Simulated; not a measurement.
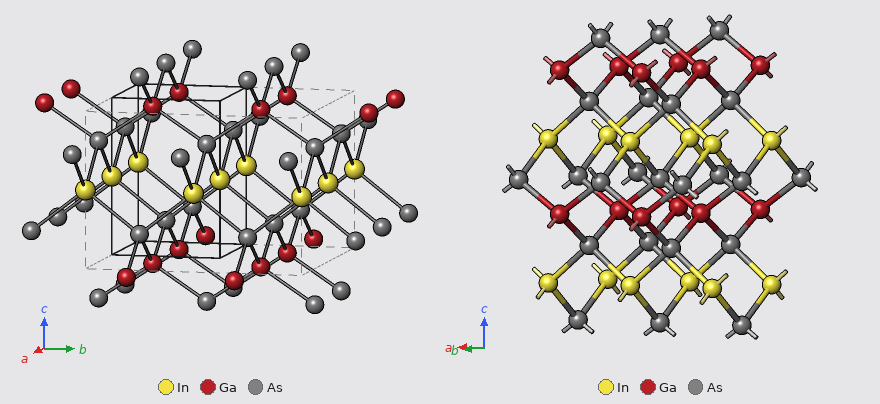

Left: the structure. Right: its underlying net. Nodes are coloured by element. Short stubs are edges that leave the cut-out.

InGaAs2 (space group P-4m2, No. 115). Coordinates: coordinates from a relaxation with DFT PBEsol, scalar-relativistic, plane waves, PAW.

Bonds are taken as As–Ga below 2.8 Å and As–In below 2.9 Å. Simplification: prune 0- and 1-connected atoms, fold 2-connected ones into links.

The result is a uninodal 4-connected, three-periodic net: In, Ga and As are 4-connected nodes. It is the dia net, known from diamond, zinc blende and cristobalite. It is a single net, without interpenetration.

```
         node  links  point symbol             coordination sequence
In, Ga and As      4            6⁶  4 12 24 42 64 92 124 162 204 252
```

Cost: a run of the PBEsol cell relaxation behind this (4 atoms in its input) needed 3.7 min on one thread of Arm Neoverse V1, with a peak memory of 0.57 GiB. The host was shared with other jobs. The program was a development build.
